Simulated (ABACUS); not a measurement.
# Electronic-structure run, with input and output: CdS (part 2 of 2)

The same run, continued: CdS (4 atoms in the cell); Kohn-Sham DFT of a periodic cell, PBEsol, GBRV ultrasoft 1.5 PBE, no spin polarisation (ABACUS 3.10.1); cutoff 544.23 eV, 6×6×3 k-mesh, fermi-dirac of 0.05 eV. The structure derives from an entry of the Crystallography Open Database.

Geometry of the input (Å; fractional positions):
```
4.1500  0.0000  0.0000
-2.0750  3.5940  0.0000
0.0000  0.0000  6.7370
Cd 0.6667  0.3333  0.5000
Cd 0.3333  0.6667  0.0000
S  0.6667  0.3333  0.8750
S  0.3333  0.6667  0.3750
```

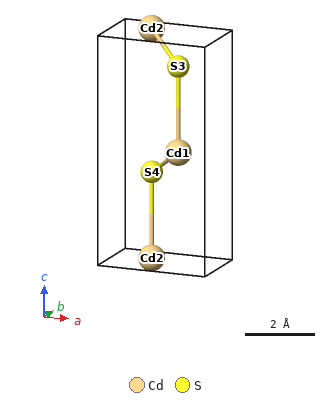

Fig. 1: The input geometry (ball-and-stick view of the cell of the calculation, seen slightly off an axis; atoms are numbered from 1 in the order of the input).

Log, continued:
```
----------------------------------------------------------
 E_KohnSham     -276.8228862664      -3766.3685900293
 E_Harris       -281.0125048721      -3823.3712755136
 E_Fermi        0.4280539880         5.8239732888
----------------------------------------------------------

 PW ALGORITHM --------------- ION=   1  ELEC=   2--------------------------------

 Density error is 0.0575105911938
                          Error Threshold = 0.000649911444891
----------------------------------------------------------
     Energy           Rydberg                 eV
----------------------------------------------------------
 E_KohnSham     -276.8977085593      -3767.3865995502
 E_Harris       -275.2708357415      -3745.2518593068
 E_Fermi        0.4407747442         5.9970480561
----------------------------------------------------------

 PW ALGORITHM --------------- ION=   1  ELEC=   3--------------------------------

 Density error is 0.000944059116943
                          Error Threshold = 0.000159751642205
----------------------------------------------------------
     Energy           Rydberg                 eV
----------------------------------------------------------
 E_KohnSham     -276.9097154173      -3767.5499612331
 E_Harris       -276.9743143005      -3768.4288741296
 E_Fermi        0.4334879489         5.8979061198
----------------------------------------------------------

 PW ALGORITHM --------------- ION=   1  ELEC=   4--------------------------------

 Density error is 6.47930115628e-06
                          Error Threshold = 2.62238643595e-06
----------------------------------------------------------
     Energy           Rydberg                 eV
----------------------------------------------------------
 E_KohnSham     -276.9098923254      -3767.5523681922
 E_Harris       -276.9204711626      -3767.6963006557
 E_Fermi        0.4339564091         5.9042798478
----------------------------------------------------------

 PW ALGORITHM --------------- ION=   1  ELEC=   5--------------------------------

 Density error is 1.07163163209e-06
                          Error Threshold = 1.79980587675e-08
----------------------------------------------------------
     Energy           Rydberg                 eV
----------------------------------------------------------
 E_KohnSham     -276.9098993817      -3767.5524641983
 E_Harris       -276.9044672635      -3767.4785564377
 E_Fermi        0.4338910195         5.9033901768
----------------------------------------------------------

 PW ALGORITHM --------------- ION=   1  ELEC=   6--------------------------------

 Density error is 3.02944579445e-08
                          Error Threshold = 2.97675453358e-09
----------------------------------------------------------
     Energy           Rydberg                 eV
----------------------------------------------------------
 E_KohnSham     -276.9098995592      -3767.5524666125
 E_Harris       -276.9096636632      -3767.5492570831
 E_Fermi        0.4340021304         5.9049019182
----------------------------------------------------------

 PW ALGORITHM --------------- ION=   1  ELEC=   7--------------------------------

 Density error is 2.65298849716e-09
                          Error Threshold = 8.41512720681e-11
----------------------------------------------------------
     Energy           Rydberg                 eV
----------------------------------------------------------
 E_KohnSham     -276.9098995772      -3767.5524668574
 E_KS(sigma->0) -276.9098995218      -3767.5524661040
 E_Harris       -276.9098487844      -3767.5517757865
 E_band         -1.8163636000        -24.7128945997
 E_one_elec     -78.0075676181       -1061.3474067267
 E_Hartree      65.5571515317        891.9508054803
 E_xc           -94.6960977740       -1288.4065080915
 E_Ewald        -169.7633856060      -2309.7493560127
 E_entropy(-TS) -0.0000001108        -0.0000015069
 E_descf        0.0000000000         0.0000000000
 E_exx          0.0000000000         0.0000000000
 E_Fermi        0.4339998425         5.9048707890
----------------------------------------------------------

 charge density convergence is achieved
 final etot is -3767.5524669 eV
 EFERMI = 5.904870789 eV

 STATE ENERGY(eV) AND OCCUPATIONS    NSPIN == 1
 1/4 kpoint (Cartesian) = 0.0000 0.0000 0.0000 (2875 pws)
       1       -6.98590      0.0185185
       2       -6.54130      0.0185185
       3       -2.28617      0.0185185
       4       -2.26346      0.0185185
       5       -2.26346      0.0185185
       6       -2.17677      0.0185185
       7       -2.17677      0.0185185
       8       -1.85594      0.0185185
       9       -1.85594      0.0185185
      10       -1.76347      0.0185185
      11       -1.76347      0.0185185
      12       -1.43157      0.0185185
      13       0.936109      0.0185185
      14        4.59604      0.0185185
      15        4.59604      0.0185185
      16        5.33336      0.0185183
      17        5.37952      0.0185180
      18        5.37952      0.0185180
      19        6.38171    1.33590e-06
      20        8.00093    1.15202e-20
      21        11.6975    8.99039e-53
      22        11.6975    8.99039e-53
      23        12.0201    1.41670e-55
      24        12.8143    1.78953e-62
      25        12.8143    1.78953e-62
      26        12.8962    3.48298e-63
      27        15.1355    1.23397e-82
      28        15.1355    1.23397e-82

 2/4 kpoint (Cartesian) = -0.16667 0.096225 0.0000 (2874 pws)
       1       -6.89017       0.111111
       2       -6.50068       0.111111
       3       -2.25227       0.111111
       4       -2.22756       0.111111
       5       -2.19730       0.111111
       6       -2.13145       0.111111
       7       -2.12330       0.111111
       8       -1.87660       0.111111
       9       -1.85351       0.111111
      10       -1.80045       0.111111
      11       -1.75514       0.111111
      12       -1.36835       0.111111
      13        1.12052       0.111111
      14        3.61358       0.111111
      15        4.13783       0.111111
      16        4.27663       0.111111
      17        5.12488       0.111111
      18        5.19126       0.111111
      19        7.56465    4.25668e-16
      20        8.87640    1.71955e-27
      21        10.9721    1.07677e-45
      22        12.0463    5.03600e-55
      23        12.0545    4.27395e-55
      24        12.5829    1.09965e-59
      25        12.7515    3.77574e-61
      26        13.3773    1.38414e-66
      27        14.0371    2.57043e-72
      28        14.8846    1.11918e-79

 3/4 kpoint (Cartesian) = -0.33333 0.19245 0.0000 (2890 pws)
       1       -6.68207       0.111111
       2       -6.43307       0.111111
       3       -2.19669       0.111111
       4       -2.17382       0.111111
       5       -2.05897       0.111111
       6       -2.01642       0.111111
       7       -1.95743       0.111111
       8       -1.90437       0.111111
       9       -1.81800       0.111111
      10       -1.79591       0.111111
      11       -1.73720       0.111111
      12       -1.25557       0.111111
      13        1.37660       0.111111
      14        2.37234       0.111111
      15        2.81059       0.111111
      16        3.72341       0.111111
      17        4.53082       0.111111
      18        4.81242       0.111111
      19        8.64913    1.61952e-25
      20        9.23202    1.40111e-30
      21        10.6015    1.78307e-42
      22        11.4381    9.65518e-50
      23        12.3016    3.05215e-57
      24        13.0552    8.68592e-64
      25        13.5451    4.82496e-68
      26        14.0416    2.35030e-72
      27        14.7379    2.10372e-78
      28        15.8437    5.22581e-88

 4/4 kpoint (Cartesian) = 0.50000 0.86603 0.0000 (2906 pws)
       1       -6.55790      0.0555556
       2       -6.41831      0.0555556
       3       -2.18046      0.0555556
       4       -2.15800      0.0555556
       5       -1.97982      0.0555556
       6       -1.96592      0.0555556
       7       -1.96173      0.0555556
       8       -1.89483      0.0555556
       9       -1.78165      0.0555556
      10       -1.72483      0.0555556
      11       -1.47367      0.0555556
      12       -1.33748      0.0555556
      13        1.20579      0.0555556
      14        1.82466      0.0555556
      15        2.68194      0.0555556
      16        3.47211      0.0555556
      17        4.04764      0.0555556
      18        4.62693      0.0555556
      19        8.93713    2.55182e-28
      20        9.11541    7.21589e-30
      21        10.3527    1.29300e-40
      22        11.6175    1.33458e-51
      23        12.2449    4.74319e-57
      24        13.3557    1.06531e-66
      25        13.5980    8.37986e-69
      26        15.3426    5.88242e-84
      27        15.9363        0.00000
      28        16.5566        0.00000

------------------------------------------------------------------------------------------
 TOTAL-FORCE (eV/Angstrom)
------------------------------------------------------------------------------------------
                       Cd1         0.0000000000         0.0000000000        -0.0670891674
                       Cd2         0.0000000000         0.0000000000        -0.0670891674
                        S1         0.0000000000         0.0000000000         0.0670891674
                        S2         0.0000000000         0.0000000000         0.0670891674
------------------------------------------------------------------------------------------

----------------------------------------------------------------
 TOTAL-STRESS (KBAR)
----------------------------------------------------------------
       -10.0684526279         0.0000000000         0.0000000000
        -0.0000000000       -10.0684526276         0.0000000000
         0.0000000000         0.0000000000        -4.2385089999
----------------------------------------------------------------
 TOTAL-PRESSURE: -8.125138 KBAR

 --------------------------------------------
 !FINAL_ETOT_IS -3767.5524668573871168 eV
 --------------------------------------------
```

Standard output:
```
ABACUS v3.10.1

               Atomic-orbital Based Ab-initio Computation at UStc

Total thread number: 4,Local thread limit: 48

 dft_functional readin is: pbesol
 dft_functional in pseudopot file is: PBE
 Please make sure this is what you need
 dft_functional readin is: pbesol
 dft_functional in pseudopot file is: PBE
 Please make sure this is what you need
 UNIFORM GRID DIM        : 32 * 32 * 54
 UNIFORM GRID DIM(BIG)   : 45 * 45 * 75
 UNIFORM GRID DIM(DENSE) : 45 * 45 * 75
 ---------------------------------------------------------
 Self-consistent calculations for electrons
 ---------------------------------------------------------
 SPIN    KPOINTS         PROCESSORS  THREADS
 1       14              4           4
 ---------------------------------------------------------
 Use plane wave basis
 ---------------------------------------------------------
 ELEMENT NATOM       XC
 Cd      2
 S       2
 ---------------------------------------------------------
 Initial plane wave basis and FFT box
 ---------------------------------------------------------
 -------------------------------------------
 SELF-CONSISTENT :
 -------------------------------------------
 START CHARGE      : atomic
 ITER       ETOT/eV          EDIFF/eV         DRHO
 DA1     -3.76636859e+03   0.00000000e+00   2.3397e-01
 DA2     -3.76738660e+03  -1.01800952e+00   5.7511e-02
 DA3     -3.76754996e+03  -1.63361683e-01   9.4406e-04
 DA4     -3.76755237e+03  -2.40695904e-03   6.4793e-06
 DA5     -3.76755246e+03  -9.60061433e-05   1.0716e-06
 DA6     -3.76755247e+03  -2.41416838e-06   3.0294e-08
 DA7     -3.76755247e+03  -2.44918536e-07   2.6530e-09
----------------------------------------------------------------
 TOTAL-STRESS (KBAR)
----------------------------------------------------------------
       -10.0684526279         0.0000000000         0.0000000000
        -0.0000000000       -10.0684526276         0.0000000000
         0.0000000000         0.0000000000        -4.2385089999
----------------------------------------------------------------
 TOTAL-PRESSURE: -8.125138 KBAR
```

Key numbers:

```tsv
quantity	value
outcome	converged
space group (tolerance 0.01 Å)	P6₃mc (186)
electrons treated	36
free energy	−3767.5525 eV
Fermi energy of the self-consistent step	5.905 eV
gap on the k-point mesh	1.00 eV
pressure	−0.81 GPa
largest force (length of the vector)	0.067 eV/Å
hardware	4 threads of Intel Xeon (Emerald Rapids), 16 GiB of memory available, shared host
```
